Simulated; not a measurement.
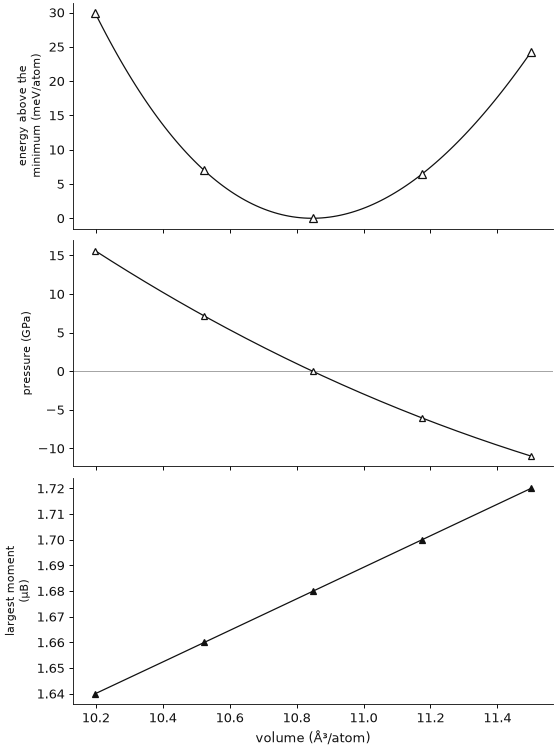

The picture above shows the energy above the minimum, pressure and largest moment against volume for Co, space group P6_3/mmc (No. 194).

Structure:
```
CELL_PARAMETERS angstrom
2.49227 0.00000 0.00000
-1.24614 2.15837 0.00000
0.00000 0.00000 4.03368
ATOMIC_POSITIONS crystal
Co 0.33333 0.66667 0.25000
Co 0.66667 0.33333 0.75000
```

Computed with an electronic-structure code: third-order Birch-Murnaghan fit to density functional energies at scaled volumes of the given relaxed cell, shape and atoms relaxed at each volume (as far as symmetry leaves them free); energies count from the fitted minimum; plane waves with PAW datasets, Γ-centred k mesh. Level: PBE, collinear spin. The state reached is ferromagnetic.

wave cutoff 420 eV; k mesh 18×18×10; occupations Gaussian; smearing width 0.1 eV.

Question: How stiff is the solid, and where is its volume at rest?

Answer: A third-order Birch–Murnaghan fit gives V0 = 10.85 Å³/atom, B0 = 220 GPa and B′ = 4.7.

Question: Read off the course of the pressure.

Answer: It falls from 15.61 GPa at volume 10.198 Å³/atom to −10.98 GPa at 11.500 Å³/atom, and changes sign near 10.85 Å³/atom.

Question: Read off the course of the largest moment.

Answer: It rises from 1.64 μB at volume 10.198 Å³/atom to 1.72 μB at 11.500 Å³/atom.

Wall times with 2 atoms in the input, where recorded: PBE fixed-volume relaxation (4 runs), 25 to 39 s each on one thread; PBE cell relaxation, 53 s on 2 threads. They ran on Arm Neoverse V2. The times give a sense of scale, and aren't a controlled comparison. The hosts were shared, and the program was a development build.
